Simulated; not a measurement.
Geometry relaxation, with input and output: Cu (part 2 of 2)

The same run, continued: Cu (I4/mmm, 1 atom in the cell); DFT PBE, scalar-relativistic, plane waves, PAW, no spin polarisation; cutoff 420 eV, 24×24×24 k-mesh, Fermi–Dirac smearing of 0.15 eV. The structure derives from a Materials Project entry. It belongs to a series of runs on one base structure; here: relaxed under PBE.

Geometry of the input (Å; fractional positions):
```
-1.4441  1.4441  1.3626
1.4441  -1.4441  1.3626
1.4441  1.4441  -1.3626
Cu 0.0000  0.0000  0.0000
```

## What the program printed, continued
```
SCF iter   1: F=—  HF=-6625.149803 eV  |F-HF|=—  |Δ(HF+E_count)|=         —  Δρ=1.78e-4  dr2=1.16e-6  ethr=1.66e-8  ⟨swp⟩=3.1  Hψ=104074  notcnv=0
preconditioner: auto → none  [metal: Δε(μ)=0.003 eV  Ē_g=17.020 eV  σ=0.150 eV  W_gap=0.00  n_scr=0 (ndim 8)  ℏωp=35.5 eV  f_vac=0.000  D(μ)=0.34/eV (n_scr^D=0)]
SCF iter   2: F=—  HF=-6625.149802 eV  |F-HF|=—  |Δ(HF+E_count)|=   9.21e-7  Δρ=7.91e-5  dr2=2.31e-7  ethr=6.12e-9  ⟨swp⟩=1.0  Hψ=14882  notcnv=0
SCF iter   3: F=—  HF=-6625.149802 eV  |F-HF|=—  |Δ(HF+E_count)|=   1.18e-8  Δρ=6.84e-6  dr2=2.77e-9  ethr=1.22e-9  ⟨swp⟩=2.4  Hψ=20444  notcnv=0
iter 4 did not close the SCF: its close was put off for the readings that it lacked (scf_convergence_deferred on its scf_iter line)
SCF iter   4: F=-6625.149802 eV  HF=-6625.149802 eV  |F-HF|=6.98e-10  |Δ(HF+E_count)|=  3.77e-10  Δρ=3.24e-6  dr2=6.18e-10  ethr=1.46e-11  ⟨swp⟩=2.4  Hψ=23451  notcnv=0
iter 5 did not close the SCF: its close was put off for the readings that it lacked (scf_convergence_deferred on its scf_iter line)
SCF iter   5: F=-6625.149802 eV  HF=-6625.149802 eV  |F-HF|=1.04e-10  |Δ(HF+E_count)|=  7.55e-11  Δρ=1.22e-6  dr2=8.80e-11  ethr=3.25e-12  ⟨swp⟩=1.7  Hψ=18778  notcnv=0
SCF iter   6: F=-6625.149802 eV  HF=-6625.149802 eV  |F-HF|=5.46e-12  |Δ(HF+E_count)|=  1.73e-11  Δρ=2.45e-7  dr2=3.61e-12  ethr=1.00e-12  ⟨swp⟩=4.1  Hψ=64600  notcnv=0
SCF 8 converged in 6 iterations: F = -6625.149802 eV  dr2 = 3.61e-12
relax step   8: F+E_penalty+E_count = -6625.14980175 eV  Δ(F+E_penalty+E_count) = -1.311e-6 eV  max|allowed force component| = 0.000e0 eV/Å  Δτ_max = 0.0000 Å  P = +0.002 GPa  Ω = 12.024 Å³  energy of the carried Pulay correction = -5.609e-4 eV  (6 SCF iters, dr2 threshold 1.55e-9 eV, accepted)
Initial wavefunctions: pseudopotential atomic-orbital guess (no wavefunctions were taken with the density)
iter 1 solved again at ethr=1.41e-8 eV; its pass at ethr=3.10e-3 eV (dr2=2.68e-6 eV) is discarded
SCF iter   1: F=—  HF=-6625.149933 eV  |F-HF|=—  |Δ(HF+E_count)|=         —  Δρ=9.79e-4  dr2=2.65e-6  ethr=1.41e-8  ⟨swp⟩=3.0  Hψ=117182  notcnv=0
preconditioner: auto → none  [metal: Δε(μ)=0.003 eV  Ē_g=17.019 eV  σ=0.150 eV  W_gap=0.01  n_scr=0 (ndim 8)  ℏωp=35.5 eV  f_vac=0.000  D(μ)=0.34/eV (n_scr^D=0)]
SCF iter   2: F=—  HF=-6625.150169 eV  |F-HF|=—  |Δ(HF+E_count)|=   2.37e-4  Δρ=4.89e-4  dr2=7.44e-7  ethr=1.39e-8  ⟨swp⟩=1.0  Hψ=14888  notcnv=0
SCF iter   3: F=—  HF=-6625.150247 eV  |F-HF|=—  |Δ(HF+E_count)|=   7.75e-5  Δρ=5.53e-5  dr2=7.98e-8  ethr=3.91e-9  ⟨swp⟩=1.0  Hψ=14898  notcnv=0
SCF iter   4: F=—  HF=-6625.150247 eV  |F-HF|=—  |Δ(HF+E_count)|=   5.54e-7  Δρ=5.42e-6  dr2=2.03e-10  ethr=4.20e-10  ⟨swp⟩=2.1  Hψ=20565  notcnv=0
SCF iter   5: F=—  HF=-6625.150247 eV  |F-HF|=—  |Δ(HF+E_count)|=   8.69e-9  Δρ=4.40e-7  dr2=1.12e-11  ethr=1.07e-12  ⟨swp⟩=2.0  Hψ=23636  notcnv=0
SCF iter   6: F=-6625.150247 eV  HF=-6625.150247 eV  |F-HF|=9.09e-13  |Δ(HF+E_count)|=  1.46e-11  Δρ=5.33e-8  dr2=6.19e-14  ethr=1.00e-12  ⟨swp⟩=3.3  Hψ=58733  notcnv=0
SCF 9 converged in 6 iterations: F = -6625.150247 eV  dr2 = 6.19e-14
relax step   9: F+E_penalty+E_count = -6625.15024733 eV  Δ(F+E_penalty+E_count) = -4.456e-4 eV  max|allowed force component| = 0.000e0 eV/Å  Δτ_max = 0.0000 Å  P = -0.048 GPa  Ω = 12.024 Å³  stress off target by 5.02e-2 GPa  SCF on the basis re-selected at this cell (its energy is not comparable with the rows above)  (6 SCF iters)
basis re-selected at this cell: Δ(F+E_penalty+E_count) = -4.456e-4 eV, ΔP = -0.050 GPa vs the last step (what re-selecting the basis moved, of the pressure what is left beyond the Pulay correction that the steps carried, after the strain that the cell walked since its last selection, with what the two solves' SCF thresholds leave and, on support functions, any second-order correction that the steps lacked; it is no measure of the basis error at this ecutwfc). This SCF's stress stands 5.02e-2 GPa from its target on what of the cell is left free (relax.cell.stress_tol is 1.00e-2 GPa) and its largest allowed force component is 0.00e0 eV/Å (relax.f_tol is 1.00e-3 eV/Å): not within both, so this SCF does not close the relaxation
iter 1 solved again at ethr=6.85e-9 eV; its pass at ethr=3.10e-3 eV (dr2=1.30e-6 eV) is discarded
SCF iter   1: F=—  HF=-6625.150252 eV  |F-HF|=—  |Δ(HF+E_count)|=         —  Δρ=1.26e-4  dr2=1.21e-6  ethr=6.85e-9  ⟨swp⟩=2.1  Hψ=92128  notcnv=0
preconditioner: auto → none  [metal: Δε(μ)=0.005 eV  Ē_g=17.022 eV  σ=0.150 eV  W_gap=0.01  n_scr=0 (ndim 8)  ℏωp=35.5 eV  f_vac=0.000  D(μ)=0.34/eV (n_scr^D=0)]
SCF iter   2: F=—  HF=-6625.150251 eV  |F-HF|=—  |Δ(HF+E_count)|=   1.18e-6  Δρ=1.58e-5  dr2=1.34e-8  ethr=6.39e-9  ⟨swp⟩=2.4  Hψ=20694  notcnv=0
iter 3 did not close the SCF: its close was put off for the readings that it lacked (scf_convergence_deferred on its scf_iter line)
SCF iter   3: F=-6625.150251 eV  HF=-6625.150251 eV  |F-HF|=3.20e-9  |Δ(HF+E_count)|=   1.05e-8  Δρ=8.82e-6  dr2=6.24e-9  ethr=7.07e-11  ⟨swp⟩=2.2  Hψ=23808  notcnv=0
iter 4 did not close the SCF: its close was put off for the readings that it lacked (scf_convergence_deferred on its scf_iter line)
SCF iter   4: F=-6625.150251 eV  HF=-6625.150251 eV  |F-HF|=6.46e-11  |Δ(HF+E_count)|=   1.07e-9  Δρ=1.09e-6  dr2=4.53e-11  ethr=3.29e-11  ⟨swp⟩=2.1  Hψ=20500  notcnv=0
iter 5 did not close the SCF: its close was put off for the readings that it lacked (scf_convergence_deferred on its scf_iter line)
SCF iter   5: F=-6625.150251 eV  HF=-6625.150251 eV  |F-HF|=0.00e0  |Δ(HF+E_count)|=  7.46e-11  Δρ=7.36e-8  dr2=2.99e-13  ethr=1.00e-12  ⟨swp⟩=1.1  Hψ=15058  notcnv=0
SCF iter   6: F=-6625.150251 eV  HF=-6625.150251 eV  |F-HF|=1.82e-12  |Δ(HF+E_count)|=    0.00e0  Δρ=7.01e-9  dr2=1.26e-15  ethr=1.00e-12  ⟨swp⟩=3.1  Hψ=54603  notcnv=0
SCF 10 converged in 6 iterations: F = -6625.150251 eV  dr2 = 1.26e-15
relax step  10: F+E_penalty+E_count = -6625.15025127 eV  Δ(F+E_penalty+E_count) = -3.938e-6 eV  max|allowed force component| = 0.000e0 eV/Å  Δτ_max = 0.0000 Å  P = -0.005 GPa  Ω = 12.020 Å³  energy of the carried Pulay correction = +3.219e-6 eV  (6 SCF iters, accepted)
iter 1 solved again at ethr=2.20e-10 eV; its pass at ethr=3.10e-3 eV (dr2=4.19e-8 eV) is discarded
SCF iter   1: F=—  HF=-6625.150249 eV  |F-HF|=—  |Δ(HF+E_count)|=         —  Δρ=1.07e-6  dr2=1.79e-11  ethr=2.20e-10  ⟨swp⟩=4.1  Hψ=127838  notcnv=0
preconditioner: auto → none  [metal: Δε(μ)=0.005 eV  Ē_g=17.023 eV  σ=0.150 eV  W_gap=0.01  n_scr=0 (ndim 8)  ℏωp=35.5 eV  f_vac=0.000  D(μ)=0.34/eV (n_scr^D=0)]
SCF iter   2: F=—  HF=-6625.150249 eV  |F-HF|=—  |Δ(HF+E_count)|=   9.30e-7  Δρ=7.45e-7  dr2=3.13e-11  ethr=9.43e-14 (applied; sched 1.00e-12)  ⟨swp⟩=2.0  Hψ=25100  notcnv=0
SCF iter   3: F=—  HF=-6625.150249 eV  |F-HF|=—  |Δ(HF+E_count)|=  6.37e-12  Δρ=1.95e-7  dr2=5.80e-13  ethr=1.65e-13 (applied; sched 1.00e-12)  ⟨swp⟩=1.7  Hψ=19367  notcnv=0
iter 4 did not close the SCF: its close was put off for the readings that it lacked (scf_convergence_deferred on its scf_iter line)
SCF iter   4: F=-6625.150249 eV  HF=-6625.150249 eV  |F-HF|=9.09e-13  |Δ(HF+E_count)|=  1.82e-12  Δρ=6.07e-8  dr2=2.59e-13  ethr=3.05e-15 (applied; sched 1.00e-12)  ⟨swp⟩=2.0  Hψ=23707  notcnv=0
iter 5 did not close the SCF: its close was put off for the readings that it lacked (scf_convergence_deferred on its scf_iter line)
SCF iter   5: F=-6625.150249 eV  HF=-6625.150249 eV  |F-HF|=0.00e0  |Δ(HF+E_count)|=    0.00e0  Δρ=1.48e-8  dr2=1.47e-14  ethr=2.11e-15 (applied; sched 1.00e-12)  ⟨swp⟩=2.4  Hψ=20155  notcnv=0
iter 6 did not close the SCF: its close was put off for the readings that it lacked (scf_convergence_deferred on its scf_iter line)
SCF iter   6: F=-6625.150249 eV  HF=-6625.150249 eV  |F-HF|=0.00e0  |Δ(HF+E_count)|=  1.82e-12  Δρ=3.26e-9  dr2=7.35e-16  ethr=2.11e-15 (applied; sched 1.00e-12)  ⟨swp⟩=1.0  Hψ=14882  notcnv=0
iter 7 did not close the SCF: its close was put off for the readings that it lacked (scf_convergence_deferred on its scf_iter line)
SCF iter   7: F=-6625.150249 eV  HF=-6625.150249 eV  |F-HF|=9.09e-13  |Δ(HF+E_count)|=  1.82e-12  Δρ=4.87e-10  dr2=1.60e-17  ethr=2.11e-15 (applied; sched 1.00e-12)  ⟨swp⟩=1.0  Hψ=14882  notcnv=0
SCF iter   8: F=-6625.150249 eV  HF=-6625.150249 eV  |F-HF|=2.73e-12  |Δ(HF+E_count)|=    0.00e0  Δρ=3.42e-11  dr2=6.23e-20  ethr=1.00e-12  ⟨swp⟩=1.0  Hψ=34056  notcnv=0
SCF 11 converged in 8 iterations: F = -6625.150249 eV  dr2 = 6.23e-20
relax step  11: F+E_penalty+E_count = -6625.15024855 eV  Δ(F+E_penalty+E_count) = +2.717e-6 eV  max|allowed force component| = 0.000e0 eV/Å  Δτ_max = 0.0000 Å  P = -0.005 GPa  Ω = 12.020 Å³  stress off target by 5.21e-3 GPa  SCF on the basis re-selected at this cell (its energy is not comparable with the rows above)  (8 SCF iters)
```

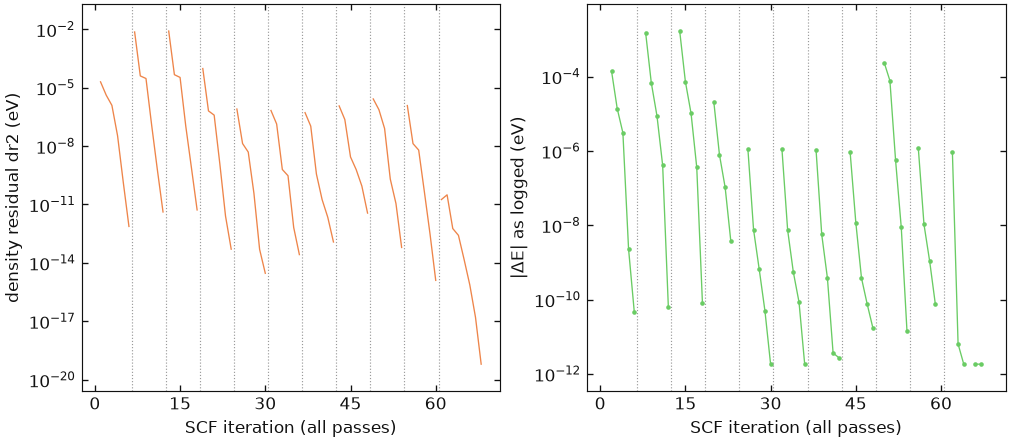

Convergence of the self-consistent field: density residual dr2 and size of the energy change against the SCF iteration. The dotted lines part the SCF passes of the relaxation: geometry steps, rejected trials and re-solves on a re-selected basis. The 11 passes take 6 to 8 iterations each, 68 in all.

```
basis re-selected at this cell: Δ(F+E_penalty+E_count) = +2.717e-6 eV, ΔP = +0.000 GPa vs the last step (what re-selecting the basis moved, of the pressure what is left beyond the Pulay correction that the steps carried, after the strain that the cell walked since its last selection, with what the two solves' SCF thresholds leave and, on support functions, any second-order correction that the steps lacked; it is no measure of the basis error at this ecutwfc). This SCF's stress stands 5.21e-3 GPa from its target on what of the cell is left free (relax.cell.stress_tol is 1.00e-2 GPa) and its largest allowed force component is 0.00e0 eV/Å (relax.f_tol is 1.00e-3 eV/Å): within both
SCF converged after 8 iterations
Free energy (F): -6625.150249 eV
Harris-Foulkes:  -6625.150249 eV  (|F-HF|=2.73e-12)
Internal energy: -6625.125918 eV  (E = F + TS)
E sigma→0 (E₀):  -6625.138083 eV
Entropy (-TS):   -0.024330 eV (-24.330 meV/atom)
Fermi energy:    16.398832 eV
--- Per-component energies (eV) ---
  E_band       = -365.639696
  E_kinetic    = 299.745702
  E_local      = -4083.039021  (includes V_loc(G=0)·N_el)
  E_nonlocal   = 390.084245
  E_hartree    = 1797.617051
  E_xc         = -89.423776
  E_vxc        = -115.390439  (∫ρ·V_xc dr)
  E_paw        = -1663.113553  (= ΣΔE_a)
  E_vpaw       = -452.274600  (= ΣTr[D̂ρ^β])
  E_aug_tail   = 0.000316  (compensation charges beyond the density's cutoff)
  E_ewald      = -3276.996881
  E_smearing   = -0.024330  (= −TS)
  E_closure    = -0.000000  (closes the sum)
  Σ components = -6625.150249   (vs F -6625.150249, Δ=0.00e0)
--- Forces (eV/Å), atoms counted from 1 ---
  atom   1  Cu     0.00000000     0.00000000     0.00000000
  max |Σ_I F_I| component: 9.86e-32 eV/Å
--- Stress (GPa, compression-positive) ---
       -0.005056       0.000000       0.000000
        0.000000      -0.005056       0.000000
        0.000000       0.000000      -0.005213
  P = ⅓ Tr σ = -0.0051 GPa (-0.051 kbar)
--- Band table (eV; the first three rows and the last of 1063) ---
  k-point 0: bands = ["-96.1468", "-53.4649", "-53.4588", "-53.4588", "7.1214", "13.2018", "13.4641", "13.4641", "14.2012", "14.4803", "40.4882", "40.4882", "42.3703", "44.0295"]
  k-point 1: bands = ["-96.1466", "-53.4654", "-53.4606", "-53.4587", "7.1847", "13.2037", "13.4540", "13.4880", "14.1888", "14.4782", "39.4356", "40.5115", "42.1783", "43.2997"]
  k-point 2: bands = ["-96.1459", "-53.4671", "-53.4658", "-53.4585", "7.3737", "13.2080", "13.4244", "13.5585", "14.1549", "14.4723", "37.4355", "40.4799", "41.7235", "42.3540"]
  k-point 1062: bands = ["-96.1222", "-53.5417", "-53.5417", "-53.5341", "11.8356", "11.8927", "14.8920", "14.8920", "14.9597", "23.6549", "23.6549", "26.1871", "29.2262", "29.7990"]
--- Relaxed structure (9 steps of the walk, 9 accepted, 2 SCFs on fresh bases) ---
  F+E_penalty+E_count = -6625.15024855 eV   max|allowed force component| = 0.000e0 eV/Å   (the final SCF, on the basis selected at the relaxed cell)
  cell:  # Å, volume = 12.0202 Å³
    - [-1.4755991548504563, 1.4755991548504563, 1.380114639792481]
    - [1.4755991548504563, -1.4755991548504563, 1.380114639792481]
    - [1.4755991548504563, 1.4755991548504563, -1.380114639792481]
  atoms:
    - { symbol: Cu, position: [0.0, 0.0, 0.0] }
```

## Trajectory as extended XYZ (Å, eV, eV/Å), 11 frames, from step=1 to step=11
```
1
Lattice="-1.4441 1.4441 1.3626 1.4441 -1.4441 1.3626 1.4441 1.4441 -1.3626" Properties=species:S:1:pos:R:3:forces:R:3 step=1 energy=-6625.13326 pressure_GPa=8.84
Cu    0.0000    0.0000    0.0000    0.0000   0.0000   0.0000
1
Lattice="-1.4568 1.4568 1.3744 1.4568 -1.4568 1.3744 1.4568 1.4568 -1.3744" Properties=species:S:1:pos:R:3:forces:R:3 step=2 energy=-6625.14531 pressure_GPa=4.43
Cu    0.0000    0.0000    0.0000    0.0000   0.0000   0.0000
1
Lattice="-1.4702 1.4702 1.3862 1.4702 -1.4702 1.3862 1.4702 1.4702 -1.3862" Properties=species:S:1:pos:R:3:forces:R:3 step=3 energy=-6625.14977 pressure_GPa=0.43
Cu    0.0000    0.0000    0.0000    0.0000   0.0000   0.0000
1
Lattice="-1.4719 1.4719 1.3870 1.4719 -1.4719 1.3870 1.4719 1.4719 -1.3870" Properties=species:S:1:pos:R:3:forces:R:3 step=4 energy=-6625.14979 pressure_GPa=0.02
Cu    0.0000    0.0000    0.0000    0.0000   0.0000   0.0000
1
Lattice="-1.4723 1.4723 1.3866 1.4723 -1.4723 1.3866 1.4723 1.4723 -1.3866" Properties=species:S:1:pos:R:3:forces:R:3 step=5 energy=-6625.14979 pressure_GPa=-0.01
Cu    0.0000    0.0000    0.0000    0.0000   0.0000   0.0000
1
Lattice="-1.4735 1.4735 1.3845 1.4735 -1.4735 1.3845 1.4735 1.4735 -1.3845" Properties=species:S:1:pos:R:3:forces:R:3 step=6 energy=-6625.14980 pressure_GPa=-0.00
Cu    0.0000    0.0000    0.0000    0.0000   0.0000   0.0000
1
Lattice="-1.4745 1.4745 1.3826 1.4745 -1.4745 1.3826 1.4745 1.4745 -1.3826" Properties=species:S:1:pos:R:3:forces:R:3 step=7 energy=-6625.14980 pressure_GPa=-0.00
Cu    0.0000    0.0000    0.0000    0.0000   0.0000   0.0000
1
Lattice="-1.4760 1.4760 1.3798 1.4760 -1.4760 1.3798 1.4760 1.4760 -1.3798" Properties=species:S:1:pos:R:3:forces:R:3 step=8 energy=-6625.14980 pressure_GPa=0.00
Cu    0.0000    0.0000    0.0000    0.0000   0.0000   0.0000
1
Lattice="-1.4760 1.4760 1.3798 1.4760 -1.4760 1.3798 1.4760 1.4760 -1.3798" Properties=species:S:1:pos:R:3:forces:R:3 step=9 energy=-6625.15025 pressure_GPa=-0.05
Cu    0.0000    0.0000    0.0000    0.0000   0.0000   0.0000
1
Lattice="-1.4756 1.4756 1.3801 1.4756 -1.4756 1.3801 1.4756 1.4756 -1.3801" Properties=species:S:1:pos:R:3:forces:R:3 step=10 energy=-6625.15025 pressure_GPa=-0.01
Cu    0.0000    0.0000    0.0000    0.0000   0.0000   0.0000
1
Lattice="-1.4756 1.4756 1.3801 1.4756 -1.4756 1.3801 1.4756 1.4756 -1.3801" Properties=species:S:1:pos:R:3:forces:R:3 step=11 energy=-6625.15025 pressure_GPa=-0.01
Cu    0.0000    0.0000    0.0000    0.0000   0.0000   0.0000
```

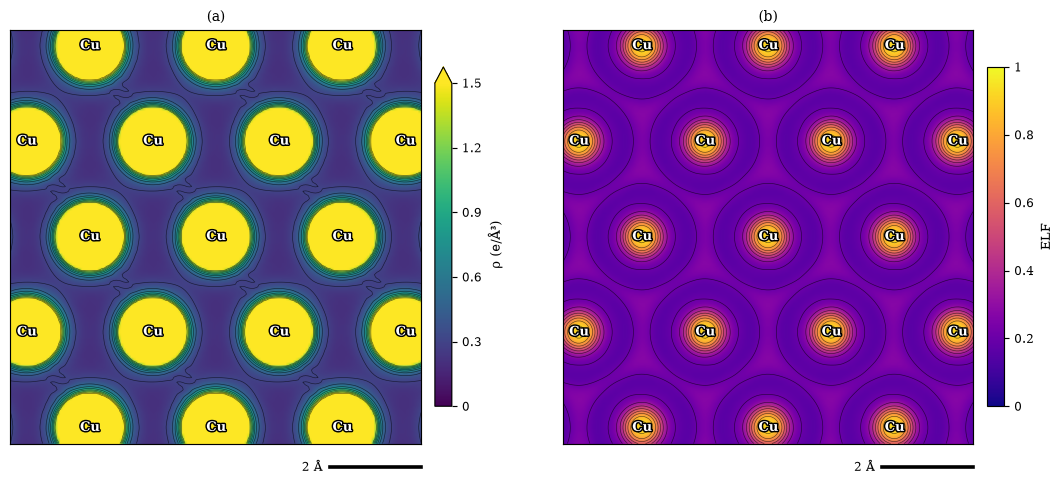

(a) valence electron density; (b) electron localisation function on the (11̄0) plane of the conventional cell. The section cuts through Cu sites. Cu–Cu (2.50 Å): ρ is about 0.28 e/Å³ halfway; the ELF is about 0.20 at the midpoint; no localised pair between them. Cu–Cu (2.76 Å): the density is about 0.22 e/Å³ at the midpoint; the ELF is about 0.25 at the midpoint; no shared electron pair. Away from the nuclei the density in this plane falls to 0.21 e/Å³ at its lowest. The strong features right at Cu lie inside the PAW spheres (semicore, d or f shells) and say nothing about bonding. The plotted fields are those of the smooth pseudo-waves, so they aren't physical inside the PAW spheres.

Time and hardware: a run of the PBE cell relaxation behind this took 58 s of wall time on one thread of Intel Xeon 6975P-C (Granite Rapids), with a peak memory of 0.54 GiB. The command was `dft run input.yaml --threads 1 --pin off --max-ram 3072MiB --backend cpu --events-out ev --progress --plain --runs-dir out`. The host was shared, and the program was a development build.
